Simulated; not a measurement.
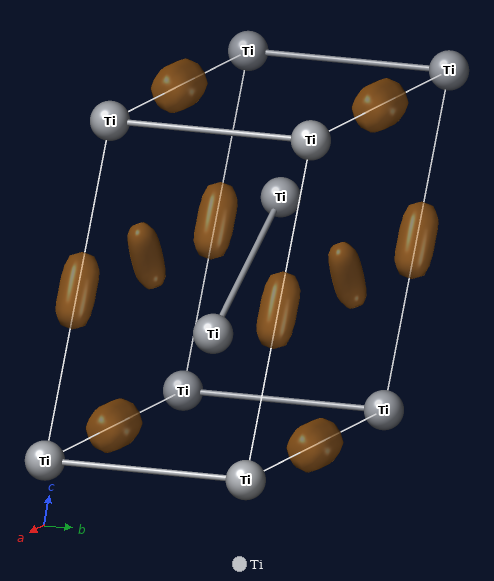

The picture shows: Ti. Isosurface of the electron localisation function at 0.7 (orange), seen slightly off an axis. Only the valence region is drawn (cores and ρ < 0.01 e/Å³ removed). Sticks mark near contacts.

Space group P2/m; a structure from a database of computed crystals, not necessarily the ambient phase; changed on purpose from its base cell (strain +0.0625 x Voigt [0, 0, 0, 0, 0, 1], atoms carried along); computed without spin polarisation.

The calculation used an electronic-structure code, DFT PBEsol, scalar-relativistic, plane waves, PAW.

Q: Identify the bonds, lone pairs and shells in this picture.

A: The ELF exceeds this value in three pockets between the atoms, centred on no nucleus (multi-centre or interstitial), counted in one cell of 3 atoms. Regions shared between cells count once. There are no localised bonds or lone pairs at this value.

Values along some short contacts:
Ti–Ti (2.54 Å): the ELF is about 0.10 at the midpoint; no localised pair shows between them. Ti–Ti (2.61 Å): the ELF is about 0.10 at the midpoint; no shared electron pair shows on this line.

Q: Metal or insulator at this level of theory?

A: It is metallic or semimetallic at this level of theory: no gap opens.

The PBEsol single point behind this (3 atoms in its input) took 33 s of wall time on one thread of Intel Xeon Platinum 8488C (Sapphire Rapids), with a peak memory of 0.87 GiB. Command: `dft run input.yaml --threads 1 --pin off --max-ram 2560MiB --backend cpu --events-out ev --progress --plain --runs-dir out`. The host was shared, so the time is rough. The program was a development build.
